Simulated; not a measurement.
Single-point calculation of AlNi$_{2}$

System: AlNi$_{2}$ (P-3m1, 6 atoms in the cell).
Method: DFT PBEsol, scalar-relativistic, plane waves, PAW, spin-polarised.

The structure derives from a Materials Project entry. Figures and captions count atoms from 1; the log counts them from 0 in places.

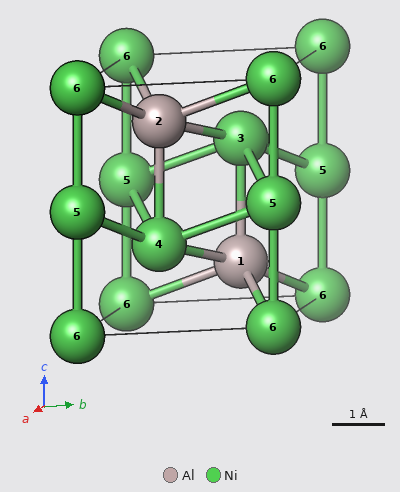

Figure 1. The structure (ball-and-stick view of the cell of the calculation, seen slightly off an axis; atoms are numbered from 1 in the order of the input). An atom can appear more than once, as a periodic image.

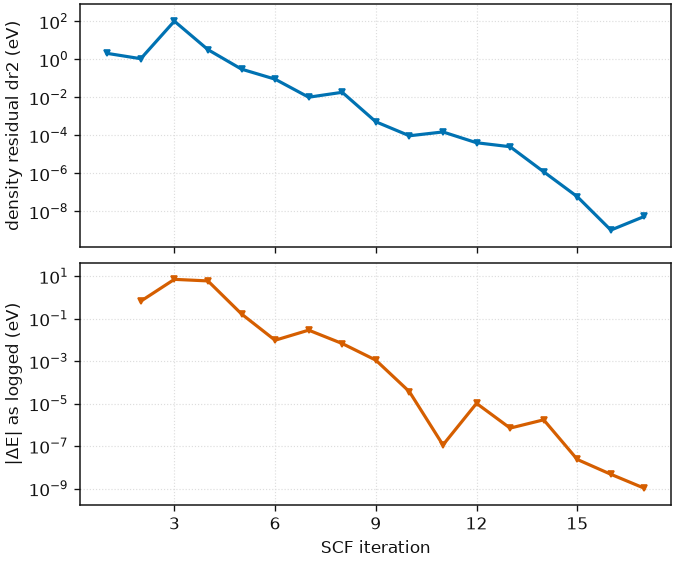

Figure 2. Convergence of the self-consistent field: density residual dr2 and size of the energy change against the SCF iteration. The residual falls unevenly and jumps up by a factor of two or more 2 times on the way down.

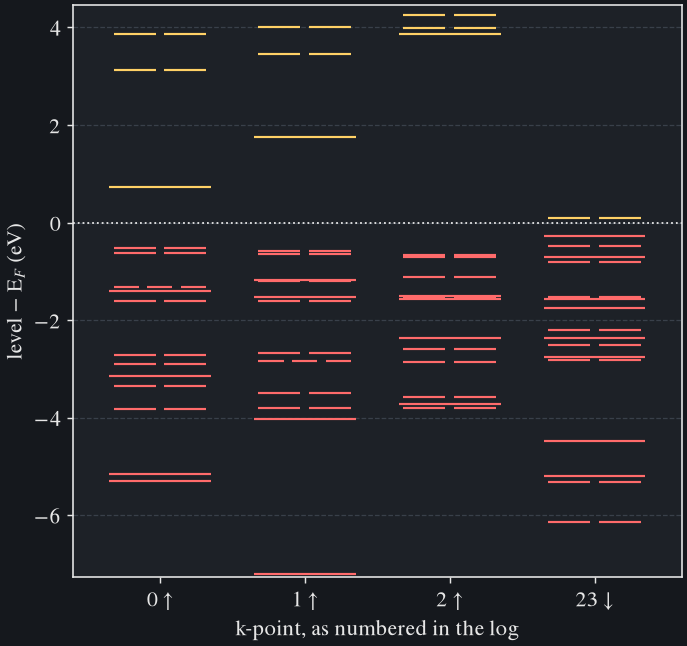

Figure 3. Kohn–Sham levels near the Fermi level (dotted) at the few k-points that the log prints; levels within 0.02 eV of each other stand side by side. The system is metallic on the full mesh.

These pictures come from the run below.

Input file:
```yaml
crystal:
  lattice:
    - [3.9740030242, 0.0, 0.0]
    - [-1.9870015121, 3.4415875737, 0.0]
    - [0.0, 0.0, 4.90425882]
  atoms:
    - { symbol: Al, position: [0.33333333, 0.66666667, 0.18987406] }
    - { symbol: Al, position: [0.66666667, 0.33333333, 0.81012594] }
    - { symbol: Ni, position: [0.33333333, 0.66666667, 0.68511004], spin: 2.0 }
    - { symbol: Ni, position: [0.66666667, 0.33333333, 0.31488996], spin: 2.0 }
    - { symbol: Ni, position: [0.0, 0.0, 0.5], spin: 2.0 }
    - { symbol: Ni, position: [0.0, 0.0, 0.0], spin: 2.0 }
basis:
  ecutwfc: 420
kpoints:
  mp_grid: { grid: [6, 6, 4] }
hamiltonian:
  xc: pbesol
scf:
  occupations: { method: gaussian, width: 0.1 }
  lower_state_search: "off"
output:
  forces: true
  stress: true
  eigenvalues: true
  populations: true
magnetization:
  spin_polarized: true
```

Launched with:
```bash
dft run input.yaml --threads 1 --pin off --max-ram 2560MiB --backend cpu --events-out ev --progress --plain --runs-dir out
```

Output:
```
Engine: dft, x86_64-unknown-linux-gnu
Pseudopotentials: kind: paw
Pseudopotential: Al, paw, valence charge 3, recommended cutoff 420 eV (normal), Al.paw
Pseudopotential: Ni, paw, valence charge 18, recommended cutoff 420 eV (normal), Ni.paw
Functional definition: PBEsol
  exchange = pbesol_x
  correlation = pbesol_c
Crystal: 6 atoms, lattice volume = 67.075 Å³
Basis set: ecut = 420 eV, 1337 PW (Γ), exchange–correlation on 54×54×72 points (8 copies of the dense FFT grid, shifted against one another)
Bands: 52, of which v1, the nominal top of the filled ones, is band 39 counted from 1 (38 counted from 0)
Symmetry: 12 space group operations
Space group: P-3m1 (ITA 164), of the structure as read, at distance tolerance 4.1e-5 Å
Magnetic group: BNS 164.85 (UNI 1315), of the structure as read, at distance tolerance 4.1e-5 Å
k-points: 24 of 144
Non-local potential: Al, projectors of the file, l = 0: 2, l = 1: 2, l = 2: 1
Non-local potential: Ni, projectors of the file, l = 0: 3, l = 1: 2, l = 2: 3, l = 3: 1
PAW form: soft (Blöchl's): semilocal exchange-correlation on the pseudo side does not see the compensation charge
PAW frozen core: Al, regenerated for the run's functional, and the local potential with it (the file was generated under x = pbe(κ = 0.804, μ = 0.2195149727645171), c = pbe(β = 0.06672455060314922))
PAW frozen core: Ni, regenerated for the run's functional, and the local potential with it (the file was generated under x = pbe(κ = 0.804, μ = 0.2195149727645171), c = pbe(β = 0.06672455060314922))
PAW one-centre angular grid: Al, 110 points (default); XC on 64 Gauss nodes
PAW one-centre angular grid: Ni, 590 points (default); XC on 64 Gauss nodes
Initial density: superposition of atomic densities (chi_scale 0.1, normalization cell)
Starting moments: Σ|m| = 8 μB on 4 of 6 sites
Initial wavefunctions: pseudopotential atomic-orbital guess
Functional: x = pbesol(κ = 0.804, μ = 0.12345679012345678), c = pbesol(β = 0.046)
iter 1 solved again at ethr=2.68e-3 eV; its pass at ethr=3.10e-3 eV (dr2=2.09e0 eV) is discarded
SCF iter   1: F=—  HF=-24270.365815 eV  |F-HF|=—  |Δ(HF+E_count)|=         —  Δρ=1.67e-1 (↑1.23e-1 ↓1.67e-1)  dr2=2.06e0  dr2_m=1.28e1  M=2.322 μB ∫|m|=2.865 μB  β_m=0.30  ethr=2.68e-3  ⟨swp⟩=1.4  Hψ=13218  notcnv=0
Mixer restart at iter 1: flushing history
preconditioner: auto → Kerker (q_TF=auto, 2.798 Å⁻¹)  [metal: Δε(μ)=0.022 eV  Ē_g=9.720 eV  σ=0.100 eV  W_gap=0.12  n_scr=22 (ndim 8)  ℏωp=30.8 eV  f_vac=0.000  D(μ)=4.40/eV (n_scr^D=52)]
spin=Collinear: Kerker preconditioning applied to the charge; magnetization (m = ρ↑ − ρ↓) channel mixes plain (no charge-response kernel on spin).
spin-set hold released at iteration 1 (the charge has settled, or the pull on large starting moments outlasts its swing): the magnetisation degrees of freedom join the quasi-Newton model from the next iteration; the mixer history was flushed
SCF iter   2: F=—  HF=-24271.035637 eV  |F-HF|=—  |Δ(HF+E_count)|=   6.70e-1  Δρ=1.22e-1 (↑1.07e-1 ↓1.22e-1)  dr2=1.08e0  dr2_m=7.87e0  M=1.950 μB ∫|m|=2.514 μB  β_m=0.65  ethr=2.64e-3  ⟨swp⟩=2.1  Hψ=3125  notcnv=0
SCF iter   3: F=—  HF=-24278.205114 eV  |F-HF|=—  |Δ(HF+E_count)|=    7.17e0  Δρ=2.68e-1 (↑1.74e-1 ↓2.68e-1)  dr2=1.02e2  dr2_m=1.68e0  M=1.060 μB ∫|m|=1.319 μB  β_m=0.33  ethr=1.38e-3  ⟨swp⟩=3.9  Hψ=6164  notcnv=0  defer=143  recentre
SCF iter   4: F=—  HF=-24272.167125 eV  |F-HF|=—  |Δ(HF+E_count)|=    6.04e0  Δρ=6.90e-2 (↑3.44e-2 ↓6.90e-2)  dr2=3.24e0  dr2_m=9.75e-1  M=0.752 μB ∫|m|=1.114 μB  β_m=0.32  ethr=1.38e-3  ⟨swp⟩=3.1  Hψ=5462  notcnv=0  defer=264
SCF iter   5: F=—  HF=-24271.999294 eV  |F-HF|=—  |Δ(HF+E_count)|=   1.68e-1  Δρ=1.81e-2 (↑1.56e-2 ↓1.81e-2)  dr2=3.05e-1  dr2_m=8.99e-2  M=0.217 μB ∫|m|=0.522 μB  β_m=0.31  ethr=1.38e-3  ⟨swp⟩=2.2  Hψ=3747  notcnv=0  defer=262
SCF iter   6: F=—  HF=-24271.989603 eV  |F-HF|=—  |Δ(HF+E_count)|=   9.69e-3  Δρ=9.40e-3 (↑8.61e-3 ↓9.40e-3)  dr2=9.07e-2  dr2_m=2.55e-2  M=0.106 μB ∫|m|=0.333 μB  β_m=0.54  ethr=3.92e-4  ⟨swp⟩=2.0  Hψ=2924  notcnv=0  defer=262
SCF iter   7: F=—  HF=-24272.018581 eV  |F-HF|=—  |Δ(HF+E_count)|=   2.90e-2  Δρ=4.14e-3 (↑3.12e-3 ↓4.14e-3)  dr2=1.02e-2  dr2_m=4.50e-3  M=-0.002 μB ∫|m|=0.084 μB  β_m=0.66  ethr=1.16e-4  ⟨swp⟩=2.1  Hψ=3517  notcnv=0  defer=262
SCF iter   8: F=—  HF=-24272.025361 eV  |F-HF|=—  |Δ(HF+E_count)|=   6.78e-3  Δρ=3.07e-3 (↑3.07e-3 ↓2.81e-3)  dr2=1.85e-2  dr2_m=9.76e-5  M=0.001 μB ∫|m|=0.014 μB  β_m=0.71  ethr=1.31e-5  ⟨swp⟩=2.1  Hψ=3401  notcnv=0  defer=262
SCF iter   9: F=—  HF=-24272.024238 eV  |F-HF|=—  |Δ(HF+E_count)|=   1.12e-3  Δρ=6.98e-4 (↑4.78e-4 ↓6.98e-4)  dr2=5.22e-4  dr2_m=4.17e-5  M=-0.003 μB ∫|m|=0.007 μB  β_m=0.78  ethr=1.31e-5  ⟨swp⟩=1.8  Hψ=2655  notcnv=0  defer=262
SCF iter  10: F=—  HF=-24272.024275 eV  |F-HF|=—  |Δ(HF+E_count)|=   3.66e-5  Δρ=3.49e-4 (↑1.53e-4 ↓3.49e-4)  dr2=9.56e-5  dr2_m=1.10e-5  M=0.000 μB ∫|m|=0.003 μB  β_m=0.89  ethr=6.69e-7  ⟨swp⟩=1.1  Hψ=2373  notcnv=0  defer=262
SCF iter  11: F=—  HF=-24272.024275 eV  |F-HF|=—  |Δ(HF+E_count)|=   1.13e-7  Δρ=3.01e-4 (↑3.01e-4 ↓2.68e-4)  dr2=1.52e-4  dr2_m=7.99e-7  M=0.000 μB ∫|m|=0.001 μB  β_m=0.89  ethr=1.23e-7  ⟨swp⟩=2.0  Hψ=3494  notcnv=0  defer=262
SCF iter  12: F=—  HF=-24272.024264 eV  |F-HF|=—  |Δ(HF+E_count)|=   1.03e-5  Δρ=1.58e-4 (↑1.58e-4 ↓1.28e-4)  dr2=4.11e-5  dr2_m=4.99e-7  M=-0.000 μB ∫|m|=0.001 μB  β_m=0.87  ethr=1.23e-7  ⟨swp⟩=2.1  Hψ=3024  notcnv=0  defer=262
SCF iter  13: F=—  HF=-24272.024263 eV  |F-HF|=—  |Δ(HF+E_count)|=   7.04e-7  Δρ=1.14e-4 (↑1.04e-4 ↓1.14e-4)  dr2=2.54e-5  dr2_m=5.49e-8  M=-0.000 μB ∫|m|=0.000 μB  β_m=0.64  ethr=5.27e-8  ⟨swp⟩=1.5  Hψ=2353  notcnv=0  defer=262
SCF iter  14: F=—  HF=-24272.024262 eV  |F-HF|=—  |Δ(HF+E_count)|=   1.73e-6  Δρ=2.61e-5 (↑2.61e-5 ↓2.39e-5)  dr2=1.22e-6  dr2_m=2.43e-8  M=-0.000 μB ∫|m|=0.000 μB  β_m=0.64  ethr=3.26e-8  ⟨swp⟩=1.3  Hψ=2274  notcnv=0  defer=262
iter 15 did not close the SCF: its close was put off for a magnetic moment that had not settled (scf_convergence_deferred on its scf_iter line)
SCF iter  15: F=-24272.024262 eV  HF=-24272.024262 eV  |F-HF|=5.36e-8  |Δ(HF+E_count)|=   2.35e-8  Δρ=6.90e-6 (↑6.29e-6 ↓6.90e-6)  dr2=6.01e-8  dr2_m=4.55e-9  M=-0.000 μB ∫|m|=0.000 μB  β_m=0.71  ethr=1.28e-10  ⟨swp⟩=9.0  Hψ=11752  notcnv=0
iter 16 did not close the SCF: its close was put off for a magnetic moment that had not settled (scf_convergence_deferred on its scf_iter line)
SCF iter  16: F=-24272.024262 eV  HF=-24272.024262 eV  |F-HF|=1.53e-10  |Δ(HF+E_count)|=   4.70e-9  Δρ=1.47e-6 (↑1.47e-6 ↓6.16e-7)  dr2=1.05e-9  dr2_m=3.94e-10  M=-0.000 μB ∫|m|=0.000 μB  β_m=0.85  ethr=7.70e-11  ⟨swp⟩=2.1  Hψ=7197  notcnv=0
SCF iter  17: F=-24272.024262 eV  HF=-24272.024262 eV  |F-HF|=5.46e-9  |Δ(HF+E_count)|=   1.03e-9  Δρ=1.76e-6 (↑1.53e-6 ↓1.76e-6)  dr2=5.51e-9  dr2_m=4.00e-11  M=-0.000 μB ∫|m|=0.000 μB  ethr=1.35e-12  ⟨swp⟩=1.0  Hψ=5985  notcnv=0
WARN: the starting moments were not kept: the SCF closed with an absolute magnetisation of 7.9e-6 μB, where they sum to 8 μB in size (4 sites). That is at most 0.1 of that sum. Measured as dr2_m measures the in/out step, that magnetisation stands 7.6e-11 eV from none, at or under the dr2_threshold of 1.0e-7 eV: it is no larger than a step whose dr2_m would equal this threshold. The system may hold no moment; this SCF shows only that its start led to no more than that. To try another start: raise the starting moments (crystal.atoms[].spin, magnetization.per_species, magnetization.initial_magnetization, or on a non-collinear deck that types none of these the spinor_matrix: blocks that start its atoms; where the total moment is fixed, keep their sum and leave initial_magnetization as it is; typed ones take the place of any that the run laid by itself, positive ones on a crystal's lanthanoids without a Hubbard term where scf.initial_density.shell_occupations: [] is typed) or, if the notice of its spin-set hold's release reads "site moments contracting" or "site moments show no strong build", lengthen the hold (scf.mixing.spin_hold: { on: { confirm: 4 } }). Each may lead to a state that holds a moment. A second SCF, from the converged charge density, with the starting moments and any scf.initial_density.shell_occupations laid on it anew, would have followed, and was not run: the deck does not ask for one (magnetization.retry_lost_moments is false, the default). To let it run, set magnetization.retry_lost_moments: true and run the deck again, where that key's refused combinations let it; where memory then withholds it, that run's warning says so.
SCF 1 converged in 17 iterations: F = -24272.024262 eV  dr2 = 5.51e-9
  greatest PAW one-centre occupation: 1.001 electrons in one spin orbital (limit 2), on the Ni atom at site 3 (counted from 0), in its partial waves of l = 1
SCF converged after 17 iterations
Magnetization: -0.0000 μB (39.0000 up, 39.0000 down)
Absolute magnetization: 0.0000 μB (∫|ρ↑−ρ↓|, with the PAW one-centre terms)
Spin contamination: 0.0000 ħ² per cell (⟨S²⟩ above its minimum at these occupations)
Per-site moments (μB) at R_I (Å): [(7.312435017501184e-9, 0.9796451741981934), (7.312434930242485e-9, 0.9796451741981934), (-6.586250793686423e-8, 0.9796451741981934), (-6.586250784629282e-8, 0.9796451741981934), (-4.836865894212057e-6, 1.011503381625), (4.7397121205866413e-7, 1.011503381625)]
Free energy (F): -24272.024262 eV
Harris-Foulkes:  -24272.024262 eV  (|F-HF|=5.46e-9)
Internal energy: -24272.008040 eV  (E = F + TS)
E sigma→0 (E₀):  -24272.016151 eV
Entropy (-TS):   -0.016221 eV (-2.704 meV/atom)
Fermi energy:    15.608594 eV
--- Per-component energies (eV) ---
  E_band       = -1246.412319
  E_kinetic    = 1193.808504
  E_local      = -16576.504840  (includes V_loc(G=0)·N_el)
  E_nonlocal   = 2573.723448
  E_hartree    = 7091.401983
  E_xc         = -421.760920
  E_vxc        = -502.202559  (∫ρ·V_xc dr)
  E_paw        = -7298.405167  (= ΣΔE_a)
  E_vpaw       = -2118.040726  (= ΣTr[D̂ρ^β])
  E_aug_tail   = 0.002047  (compensation charges beyond the density's cutoff)
  E_ewald      = -10835.100529
  E_core_change = 0.827433  (= ΣΔE_core)
  E_smearing   = -0.016221  (= −TS)
  E_closure    = -0.000000  (closes the sum)
  Σ components = -24272.024262   (vs F -24272.024262, Δ=0.00e0)
--- Forces (eV/Å), atoms counted from 1 ---
  atom   1  Al    -0.00000000    -0.00000000     0.05653941
  atom   2  Al     0.00000000     0.00000000    -0.05653941
  atom   3  Ni     0.00000000     0.00000000     0.00098049
  atom   4  Ni    -0.00000000    -0.00000000    -0.00098049
  atom   5  Ni    -0.00000000    -0.00000000     0.00000000
  atom   6  Ni    -0.00000000     0.00000000     0.00000000
  max |Σ_I F_I| component: 1.85e-17 eV/Å
--- Stress (GPa, compression-positive) ---
        0.043286       0.000000      -0.000000
        0.000000       0.043286       0.000000
       -0.000000       0.000000       0.382277
  P = ⅓ Tr σ = 0.1563 GPa (1.563 kbar)
--- Band table (eV; the first three rows and the last of 48) ---
  k-point 0 ↑: bands = ["-87.2522", "-87.1827", "-87.1805", "-86.9149", "-47.8283", "-47.8283", "-47.7869", "-47.7761", "-47.7632", "-47.7320", "-47.7320", "-47.7309", "-47.7309", "-47.4561", "-47.4543", "-47.4543", "4.9643", "10.3071", "10.4611", "11.7800", "11.7800", "12.2615", "12.2615", "12.4633", "12.7027", "12.7027", "12.8950", "12.8950", "14.0034", "14.0034", "14.2078", "14.2806", "14.2868", "14.2868", "14.9831", "14.9831", "15.0981", "15.0981", "16.3475", "18.7453", "18.7453", "19.4778", "19.4778", "20.4853", "22.3122", "22.4071", "22.4071", "22.4754", "24.8167", "24.8167", "25.4123", "25.4123"]
  k-point 1 ↑: bands = ["-87.2521", "-87.1828", "-87.1804", "-86.9150", "-47.8281", "-47.8281", "-47.7840", "-47.7719", "-47.7631", "-47.7330", "-47.7330", "-47.7300", "-47.7300", "-47.4637", "-47.4543", "-47.4543", "5.3537", "8.4041", "11.5941", "11.8048", "11.8048", "12.1120", "12.1120", "12.7743", "12.7793", "12.7793", "12.9469", "12.9469", "13.9964", "13.9964", "14.0749", "14.4029", "14.4029", "14.4364", "14.9582", "14.9582", "15.0232", "15.0232", "17.3719", "19.0735", "19.0735", "19.6252", "19.6252", "20.4850", "21.5516", "21.5516", "21.6936", "22.8592", "22.9740", "22.9740", "24.5350", "26.3402"]
  k-point 2 ↑: bands = ["-87.2520", "-87.1828", "-87.1804", "-86.9151", "-47.8279", "-47.8279", "-47.7826", "-47.7669", "-47.7617", "-47.7337", "-47.7337", "-47.7295", "-47.7295", "-47.4717", "-47.4543", "-47.4543", "6.2193", "6.9117", "11.8129", "11.8129", "11.8907", "12.0410", "12.0410", "12.7554", "12.7554", "13.0168", "13.0168", "13.2364", "14.0346", "14.0578", "14.0578", "14.1102", "14.4959", "14.4959", "14.9088", "14.9088", "14.9494", "14.9494", "19.4699", "19.5970", "19.5970", "19.8665", "19.8665", "20.7698", "20.7698", "20.9437", "21.0504", "21.7920", "21.8612", "21.8612", "23.5343", "24.4093"]
  k-point 23 ↓: bands = ["-87.2519", "-87.1813", "-87.1813", "-86.9158", "-47.8301", "-47.8301", "-47.7732", "-47.7729", "-47.7729", "-47.7324", "-47.7324", "-47.7279", "-47.7274", "-47.4666", "-47.4548", "-47.4548", "9.4696", "9.4696", "10.2845", "10.2845", "10.4068", "11.1272", "12.7932", "12.7932", "12.8637", "13.0945", "13.0945", "13.2397", "13.4037", "13.4037", "13.8498", "14.0377", "14.0806", "14.0806", "14.7922", "14.7922", "14.9096", "15.1253", "15.1253", "15.3376", "15.7034", "15.7034", "23.6770", "23.8523", "23.8523", "23.9752", "23.9752", "24.5272", "24.6305", "24.6305", "25.4617", "26.3082"]
--- Löwdin populations: 6 sites ---
  site symbol       q [e]    m [muB]
     0     Al      3.5108     0.0000
     1     Al      3.5108     0.0000
     2     Ni     17.5846    -0.0000
     3     Ni     17.5846    -0.0000
     4     Ni     17.5704    -0.0000
     5     Ni     17.5362     0.0000
  spilling = 0.009007 (of n_electrons = 78.000000)
```

File populations.tsv:
```
# site	symbol	l	j	q_up	q_dn
# orbitals = lowdin
# n_electrons = 78.000000
# spilling = 0.009007
0	Al	0_3S	-	0.521251	0.521251
0	Al	1_3P	-	1.234169	1.234169
1	Al	0_3S	-	0.521251	0.521251
1	Al	1_3P	-	1.234169	1.234169
2	Ni	0_3S	-	0.990880	0.990880
2	Ni	0_4S	-	0.306437	0.306437
2	Ni	1_3P	-	2.995801	2.995801
2	Ni	2_3D	-	4.499189	4.499190
3	Ni	0_3S	-	0.990880	0.990880
3	Ni	0_4S	-	0.306437	0.306437
3	Ni	1_3P	-	2.995801	2.995801
3	Ni	2_3D	-	4.499189	4.499190
4	Ni	0_3S	-	0.995429	0.995429
4	Ni	0_4S	-	0.336088	0.336088
4	Ni	1_3P	-	2.998265	2.998265
4	Ni	2_3D	-	4.455413	4.455418
5	Ni	0_3S	-	0.991722	0.991722
5	Ni	0_4S	-	0.288728	0.288728
5	Ni	1_3P	-	2.996531	2.996531
5	Ni	2_3D	-	4.491110	4.491110
```

Summary:

```json
{"quantity": "outcome", "value": "converged"}
{"quantity": "space group (tolerance 0.01 Å)", "value": "P-3m1 (164)"}
{"quantity": "electrons treated", "value": "78"}
{"quantity": "free energy", "value": "−24272.0243 eV"}
{"quantity": "Fermi energy", "value": "15.609 eV"}
{"quantity": "gap on the k-point mesh", "value": "none (metallic)"}
{"quantity": "net moment of the cell", "value": "0.00 μB"}
{"quantity": "integrated absolute moment", "value": "0.00 μB"}
{"quantity": "pressure", "value": "0.16 GPa"}
{"quantity": "largest force (length of the vector)", "value": "0.057 eV/Å"}
{"quantity": "hardware", "value": "1 thread of Intel Xeon @ 2.50GHz (Skylake/Cascade Lake), 189 GiB of memory available, shared host"}
{"quantity": "wall time", "value": "39 s"}
{"quantity": "peak memory", "value": "0.45 GiB"}
```

Notes:

Warnings of the run: starting moments were lost or changed.
